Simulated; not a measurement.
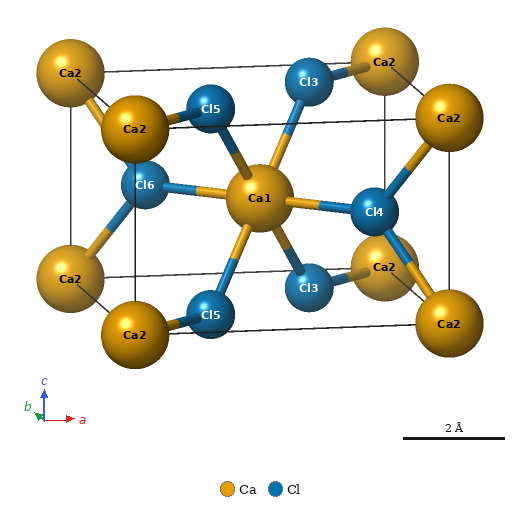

**Figure 1.** The input geometry (ball-and-stick view of the cell of the calculation, seen slightly off an axis; atoms are numbered from 1 in the order of the input). Near neighbours in the crystal (not all of them lie inside the picture): Ca has 6 Cl at 2.72 to 2.73 Å; Cl has 3 Ca at 2.72 to 2.73 Å.

Band-structure calculation of CaCl$_{2}$

- system: CaCl$_{2}$ (6 atoms in the cell)
- method: DFT, r2SCAN+rVV10, plane waves, PAW, no spin polarisation

The structure derives from a Materials Project entry. The geometry comes from this level: r2scan-rvv10. Figures and captions count atoms from 1; the log counts them from 0 in places.

Output:
```
scf.n_extra_bands = 5 over 24 filled bands (N_el = 48.0): the run solves 29 bands
Engine: dft, x86_64-unknown-linux-gnu
Pseudopotentials: kind: paw
Pseudopotential: Ca, paw, valence charge 10, recommended cutoff 500 eV (meta_gga), Ca.paw
Pseudopotential: Cl, paw, valence charge 7, recommended cutoff 500 eV (meta_gga), Cl.paw
Functional definition: r2SCAN+rVV10
  parameter k0 = 0.174
  parameter k1 = 0.065
  parameter a1 = 4.9479
  exchange = r2scan_x(k0 = k0, k1 = k1, a1 = a1)
  correlation = r2scan_c + rvv10(11.95, 0.0093)
Crystal: 6 atoms, lattice volume = 167.966 Å³
Basis set: ecut = 500 eV, 4267 PW (Γ), exchange–correlation on 216×216×144 points (64 copies of the dense FFT grid, shifted against one another)
Bands: 29, of which v1, the nominal top of the filled ones, is band 24 counted from 1 (23 counted from 0)
Symmetry: 16 space group operations
Space group: P42/mnm (ITA 136), of the structure as read, at distance tolerance 5.5e-5 Å
k-points: 30 of 128
Non-local potential: Ca, projectors of the file, l = 0: 3, l = 1: 2, l = 2: 2
Non-local potential: Cl, projectors of the file, l = 0: 2, l = 1: 2, l = 2: 2
PAW form: soft (Blöchl's): semilocal exchange-correlation on the pseudo side does not see the compensation charge
rVV10 density: all electrons in the spheres
PAW frozen core: Ca, regenerated for the run's functional (the file was generated under x = pbe(κ = 0.804, μ = 0.2195149727645171), c = pbe(β = 0.06672455060314922))
PAW frozen core: Cl, regenerated for the run's functional (the file was generated under x = pbe(κ = 0.804, μ = 0.2195149727645171), c = pbe(β = 0.06672455060314922))
PAW one-centre angular grid: Ca, 302 points (default); XC on 160 Gauss nodes
PAW one-centre angular grid: Cl, 302 points (default); XC on 160 Gauss nodes
Initial density: superposition of atomic densities (neutral atoms: chi_scale 0, normalization atom), corrected by the library's trained network
Initial wavefunctions: pseudopotential atomic-orbital guess
Functional: x = r2scan, c = r2scan + rvv10(b = 11.95, C = 0.0093); τ floored in thin density (d = 2e-4 eV/Å³)
SCF iter   1: F=—  HF=-7989.713663 eV  |F-HF|=—  |Δ(HF+E_count)|=         —  Δρ=4.95e-3  dr2=3.01e-2  dr2_τ=1.18e-2  ethr=1.77e-3  ⟨swp⟩=10.3  Hψ=5025  notcnv=0
preconditioner: auto → Resta (q_TF=auto, 2.214 Å⁻¹)  ε∞=2.5  [insulator: Δε(μ)=5.942 eV  Ē_g=15.501 eV  σ=0.030 eV  W_gap=1.00  n_scr=38 (ndim 8)  ℏωp=19.0 eV  f_vac=0.088  D(μ)=0.00/eV (n_scr^D=0)  ε∞_Penn≈2.5]
SCF iter   2: F=—  HF=-7989.793176 eV  |F-HF|=—  |Δ(HF+E_count)|=   7.95e-2  Δρ=2.33e-3  dr2=6.61e-3  dr2_τ=2.23e-4  ethr=6.28e-5  ⟨swp⟩=3.0  Hψ=1981  notcnv=0  defer=30
SCF iter   3: F=—  HF=-7989.791499 eV  |F-HF|=—  |Δ(HF+E_count)|=   1.68e-3  Δρ=3.70e-4  dr2=2.43e-4  dr2_τ=2.64e-5  ethr=1.38e-5  ⟨swp⟩=2.4  Hψ=1643  notcnv=0  defer=30
SCF iter   4: F=—  HF=-7989.791547 eV  |F-HF|=—  |Δ(HF+E_count)|=   4.81e-5  Δρ=6.22e-5  dr2=9.24e-6  dr2_τ=1.23e-6  ethr=5.05e-7  ⟨swp⟩=2.4  Hψ=1473  notcnv=0  defer=30
SCF iter   5: F=—  HF=-7989.791742 eV  |F-HF|=—  |Δ(HF+E_count)|=   1.95e-4  Δρ=1.53e-5  dr2=4.88e-7  dr2_τ=3.28e-8  ethr=1.93e-8  ⟨swp⟩=2.3  Hψ=1301  notcnv=0  defer=29
SCF iter   6: F=-7989.791742 eV  HF=-7989.791742 eV  |F-HF|=5.97e-9  |Δ(HF+E_count)|=   3.32e-7  Δρ=3.11e-6  dr2=2.10e-8  dr2_τ=2.59e-9  ethr=2.08e-10  ⟨swp⟩=10.2  Hψ=4218  notcnv=0
SCF 1 converged in 6 iterations: F = -7989.791742 eV  dr2 = 2.10e-8
  greatest PAW one-centre occupation: 0.995 electrons in one spin orbital (limit 2), on the Ca atom at site 1 (counted from 0), in its partial waves of l = 0
```

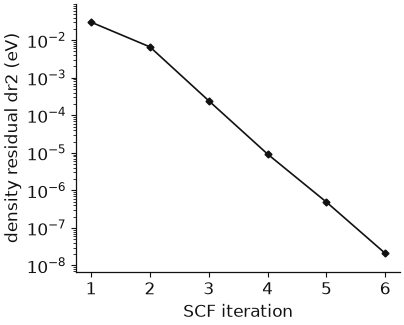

**Figure 2.** Convergence of the self-consistent field: density residual dr2 against the SCF iteration. The residual falls at every step.

```
NSCF: frozen V_eff on 6 k-points
SCF converged after 6 iterations
Free energy (F): -7989.791742 eV
Harris-Foulkes:  -7989.791742 eV  (|F-HF|=5.97e-9)
Internal energy: -7989.791742 eV  (E = F + TS)
E sigma→0 (E₀):  -7989.791742 eV
Fermi energy:    4.353796 eV
--- Per-component energies (eV) ---
  E_band       = -469.010011
  E_kinetic    = 1200.051304
  E_local      = -2806.690640  (includes V_loc(G=0)·N_el)
  E_nonlocal   = 238.897840
  E_hartree    = 939.565820
  E_xc         = -688.023194
  E_vxc        = -928.588123  (∫ρ·V_xc dr)
  E_paw        = -4393.796739  (= ΣΔE_a)
  E_vpaw       = -103.814044  (= ΣTr[D̂ρ^β])
  E_aug_tail   = 0.000100  (compensation charges beyond the density's cutoff)
  E_vtau       = 52.000391  (kinetic-family band-sum trace: ∫τ·v_τ [+ j·A + Jᵃ·Aᵃ] dr)
  E_ewald      = -2478.809275
  E_core_change = -0.986958  (= ΣΔE_core)
  E_smearing   = -0.000000  (= −TS)
  E_closure    = -0.000000  (closes the sum)
  Σ components = -7989.791742   (vs F -7989.791742, Δ=0.00e0)
--- Forces (eV/Å), atoms counted from 1 ---
  atom   1  Ca     0.00000000     0.00000000     0.00000000
  atom   2  Ca     0.00000000    -0.00000000     0.00000000
  atom   3  Cl    -0.00009166    -0.00009166     0.00000000
  atom   4  Cl     0.00009166    -0.00009166     0.00000000
  atom   5  Cl     0.00009166     0.00009166     0.00000000
  atom   6  Cl    -0.00009166     0.00009166     0.00000000
  max |Σ_I F_I| component: 2.17e-19 eV/Å
--- Stress (GPa, compression-positive) ---
       -0.005326       0.000000       0.000000
        0.000000      -0.005326       0.000000
        0.000000       0.000000       0.005655
  P = ⅓ Tr σ = -0.0017 GPa (-0.017 kbar)
--- Band table (eV; the first three rows and the last of 30) ---
  k-point 0: bands = ["-38.3887", "-38.3873", "-18.5968", "-18.5968", "-18.5371", "-18.5371", "-18.5184", "-18.5118", "-12.3514", "-11.9377", "-11.8068", "-11.8068", "-1.4658", "-0.5108", "-0.4421", "0.0057", "0.0057", "0.1163", "0.1163", "0.1469", "0.8933", "1.1349", "1.1349", "1.4072", "7.2902", "7.5063", "8.0197", "8.3542", "8.3700"]
  k-point 1: bands = ["-38.3883", "-38.3870", "-18.5910", "-18.5910", "-18.5367", "-18.5367", "-18.5336", "-18.5278", "-12.3062", "-11.9220", "-11.8180", "-11.8180", "-1.3876", "-0.4894", "-0.3706", "-0.1067", "-0.1067", "0.0181", "0.2293", "0.2293", "0.6804", "1.0708", "1.0708", "1.3477", "7.4948", "7.8011", "8.1829", "8.2577", "8.2577"]
  k-point 2: bands = ["-38.3871", "-38.3861", "-18.5768", "-18.5768", "-18.5697", "-18.5659", "-18.5361", "-18.5361", "-12.1895", "-11.8914", "-11.8453", "-11.8453", "-1.1772", "-0.4529", "-0.2553", "-0.1954", "-0.1954", "-0.1650", "0.2063", "0.3229", "0.3229", "0.9074", "0.9074", "1.1679", "7.9485", "8.1992", "8.2231", "8.2231", "8.3221"]
  k-point 29: bands = ["-38.3851", "-38.3851", "-18.6190", "-18.6190", "-18.5546", "-18.5546", "-18.5377", "-18.5377", "-11.9154", "-11.9154", "-11.9023", "-11.9023", "-1.0795", "-1.0795", "-0.6360", "-0.6360", "0.0519", "0.0519", "0.2554", "0.2554", "0.8685", "0.8685", "1.0360", "1.0360", "8.2091", "8.2091", "8.2249", "8.2249", "9.0060"]
```

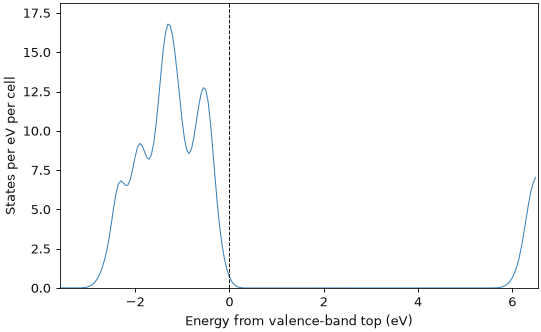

**Figure 3.** Density of states (the curve is built from the levels of the k mesh with Gaussians 0.3 eV wide, which also blur the band edges), with energies from the valence-band top. There is a gap of 5.88 eV on the k-point mesh. Small ripples come from the finite k-point mesh.

The run was set up as follows.

The input:
```yaml
crystal:
  lattice:
    - [6.3648746778, 0.0, 0.0]
    - [0.0, 6.3648746778, 0.0]
    - [0.0, 0.0, 4.1461183205]
  atoms:
    - { symbol: Ca, position: [0.5, 0.5, 0.5] }
    - { symbol: Ca, position: [0.0, 0.0, 0.0] }
    - { symbol: Cl, position: [0.6974372305, 0.6974372305, 0.0] }
    - { symbol: Cl, position: [0.8025627695, 0.1974372305, 0.5] }
    - { symbol: Cl, position: [0.3025627695, 0.3025627695, 0.0] }
    - { symbol: Cl, position: [0.1974372305, 0.8025627695, 0.5] }
kpoints:
  mp_grid: { grid: [4, 4, 8] }
  band_path:
    path:
      - [0.0, 0.0, 0.0]
      - [0.0, 0.5, 0.0]
      - [0.5, 0.5, 0.0]
      - [0.0, 0.0, 0.5]
      - [0.0, 0.5, 0.5]
      - [0.5, 0.5, 0.5]
    npoints: 1
hamiltonian:
  xc: r2scan
  dispersion: rvv10
scf:
  occupations: { method: fermi_dirac, width: 0.03 }
  n_extra_bands: 5
output:
  forces: true
  stress: true
  eigenvalues: true
```

Run as:
```bash
dft run input.yaml --threads 2 --pin off --max-ram 2211MiB --backend cpu --events-out ev --progress --plain --runs-dir out
```

Summary:

| quantity | value |
| --- | --- |
| outcome | converged |
| space group (tolerance 0.01 Å) | P4₂/mnm (136) |
| electrons treated | 48 |
| free energy | −7989.7917 eV |
| Fermi energy | 4.354 eV |
| gap on the k-point mesh | 5.88 eV |
| pressure | 0.00 GPa |
| largest force (length of the vector) | under 0.001 eV/Å |
| hardware | 2 threads of Intel Xeon @ 2.50GHz (Skylake/Cascade Lake), 189 GiB of memory available, shared host |
| wall time | 36 s (CPU time 68 s) |
| peak memory | 0.97 GiB |
